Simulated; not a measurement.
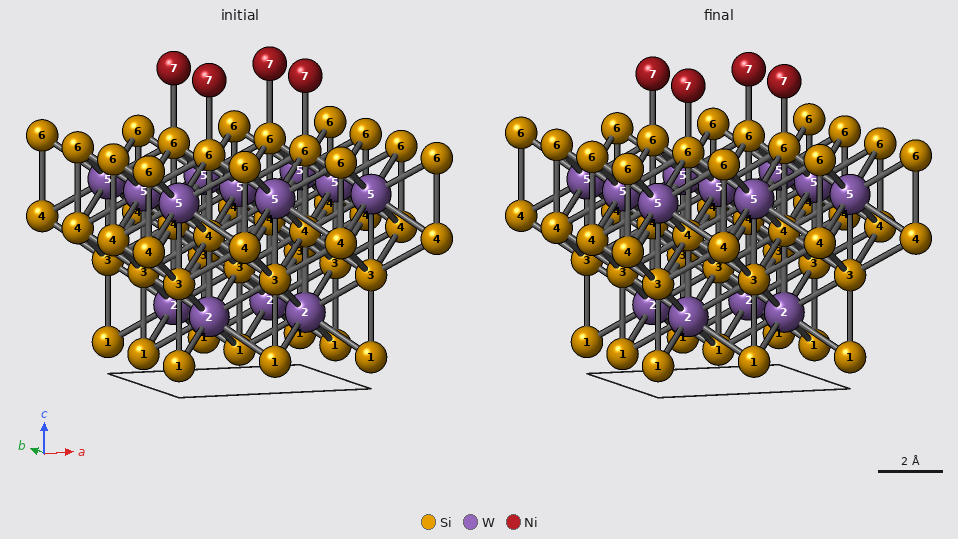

The structure of a slab of composition Si4NiW2 (cut from the I4/mmm phase) before (left) and after (right) a constrained relaxation, at one scale.

A ball-and-stick model of the 2 × 2 repeat of the cell, outlined in the plane, without the vacuum, seen slightly off an axis.

Case: Ni put at a top Si site. The slab is the (0 0 1) face of Si2W with Ni on it. 3 atoms are held fixed.

The calculation used DFT PBEsol, scalar-relativistic, plane waves, PAW.

Input
```yaml
crystal:
  lattice:
    - [3.2024995631, 0.0, 0.0]
    - [0.0, 3.2024995631, 0.0]
    - [0.0, 0.0, 25.494890223]
  atoms:
    - { symbol: Si, position: [0.0, 0.0, 0.3334001412] }
    - { symbol: W, position: [0.5, 0.5, 0.3841362679] }
    - { symbol: Si, position: [0.0, 0.0, 0.4348723945] }
    - { symbol: Si, position: [0.5, 0.5, 0.4844341096] }
    - { symbol: W, position: [0.0, 0.0, 0.5348591182] }
    - { symbol: Si, position: [0.5, 0.5, 0.5841633358] }
    - { symbol: Ni, position: [0.5, 0.5, 0.6767309044], spin: 2.0 }
basis:
  ecutwfc: 420
kpoints:
  mp_grid: { grid: [9, 9, 1] }
hamiltonian:
  xc: pbesol
scf:
  occupations: { method: gaussian, width: 0.1 }
output:
  forces: true
  eigenvalues: true
  populations: true
  write_density: true
  write_potential: true
  elf: true
  volumetric_format: npy
magnetization:
  spin_polarized: true
relax:
  adjacent_minimum: "off"
  f_tol: 0.03
  max_steps: 70
  constraints: [{ sites: [0, 1, 2] }]
efield:
  axis: 3
  dipole_correction: true
  ramp_width: 0.04
```

Run as
```bash
dft run input.yaml --threads 1 --pin off --max-ram 2560MiB --backend cpu --events-out ev --progress --plain --runs-dir out
```

Q: What changed between the two?

A: Over 4 geometry steps the energy falls by 0.254 eV per cell of the calculation. Largest force component left free by the constraints: 2 eV/Å at the start, 0.0055 eV/Å at the end. The atom that moves furthest is Ni7 (0.18 Å along the normal (−c)). Largest moves by element: Ni 0.18 Å, Si 0.08 Å. W stays in place. The cell stays as it was. Near-neighbour distances that change, for instance: Si6–Ni7 2.360 → 2.103 Å, Si4–Si6 2.543 → 2.615 Å, W5–Si6 2.590 → 2.632 Å, W2–Si4 2.557 → 2.566 Å. Bond angles that change, for instance: W5–Si6–W5 121.9° → 118.7°. The program noted that the starting moments weren't kept. The run took 5.5 min on 1 thread of Intel(R) Xeon(R) Platinum 8175M CPU @ 2.50GHz (Skylake/Cascade Lake), with other jobs on the host, peak memory 0.78 GiB.

Limits of the set-up: the periodic images lie only 3.2 Å apart, so the values are limited by the cell's size.
